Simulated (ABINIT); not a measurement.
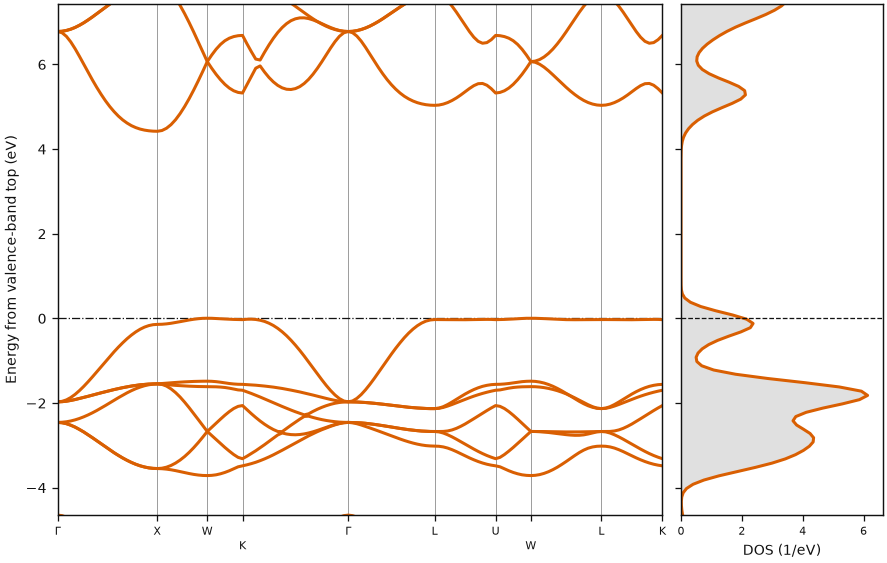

Band structure and density of states. Energies are counted from the top of the valence band. The path runs straight from each named point to the next. The DOS curve is built from the levels of the k mesh with Gaussians 0.55 eV wide, which also blur the band edges; ripples of that width can come from the mesh.

Which Bravais lattice do the labels of the path belong to?

A face-centred cubic lattice: the path Γ–X–W–K–Γ–L–U–W–L–K runs through the special points of its Brillouin zone.

System: fluorite-type PbF₂, space group Fm-3m (No. 225), 3 atoms in the primitive cell.

```xyz
3
Lattice="0.0000 2.9637 2.9637 2.9637 0.0000 2.9637 2.9637 2.9637 0.0000" Properties=species:S:1:pos:R:3 pbc="T T T"
Pb    0.0000    0.0000    0.0000
F     4.4455    4.4455    4.4455
F     1.4818    1.4818    1.4818
```

ABINIT 10.8.3 (patched build); PBE, JTH PAW PBE v2.0, no spin polarisation, no spin-orbit coupling, 8×8×8 k mesh, 626 eV cutoff, Fermi-Dirac smearing of 0.05 eV.

Metal, semiconductor or insulator, and what is the gap?

The material is gapped. The gap along this path is 4.42 eV and indirect, from the valence-band top at W to the conduction-band bottom at X; the smallest direct gap is 4.56 eV, at X. At L the top valence band lies only 0.03 eV lower.

Spin-orbit coupling is left out, which matters for Pb.

The PBE band structure behind this (3 atoms in its input) took 3.3 min (wall time) on one thread of Arm Neoverse V2. The command was `abinit run.abi > log 2>&1`. The host was shared with other jobs, which can slow a run.
